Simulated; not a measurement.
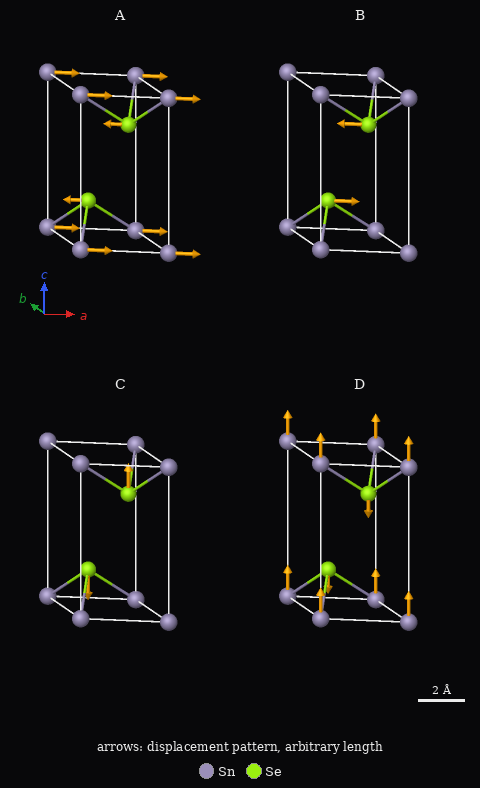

Four optical modes of crystalline SnSe₂ at the zone centre, in no order (one member of each degenerate set). The orange arrows give the relative displacements of the atoms. The picture is a ball-and-stick view of the cell of the calculation, seen slightly off an axis.

Computed with DFT PBE, scalar-relativistic, plane waves, PAW. (plane-wave cutoff 420 eV; k-point mesh 12 × 12 × 4; occupations fixed; no spin polarisation)

Frequencies are those without the non-analytic (LO–TO) term.

Order them from the lowest to the highest frequency (imaginary ones first).

Answer. B (106 cm⁻¹), A (137 cm⁻¹), C (176 cm⁻¹), D (242 cm⁻¹). B, E_g: The Sn atoms stay at rest; all motion is along a; atoms of one kind move against one another, with no net shift of their sublattice. A, E_u: The Sn sublattice moves against the Se sublattice, along a; the kinetic energy is shared as Sn 57 %, Se 43 %. C, A₁g: The Sn atoms stay at rest; all motion is along c; atoms of one kind move against one another, with no net shift of their sublattice. D, A₂u: The Sn sublattice moves against the Se sublattice, along c; the kinetic energy is shared as Sn 57 %, Se 43 %.

Limits of the set-up: without a dispersion correction the spacing of layers or molecules that only dispersion holds together is unreliable.

Timing: the PBE phonon run behind this took 10 min of wall time on one thread of AMD EPYC (Zen 3), with a peak memory of 1.8 GiB. The command was `dft run input.yaml --threads 1 --pin off --max-ram 3072MiB --backend cpu --events-out ev --progress --plain --runs-dir out`. The host was shared with other jobs. The program was a development build.
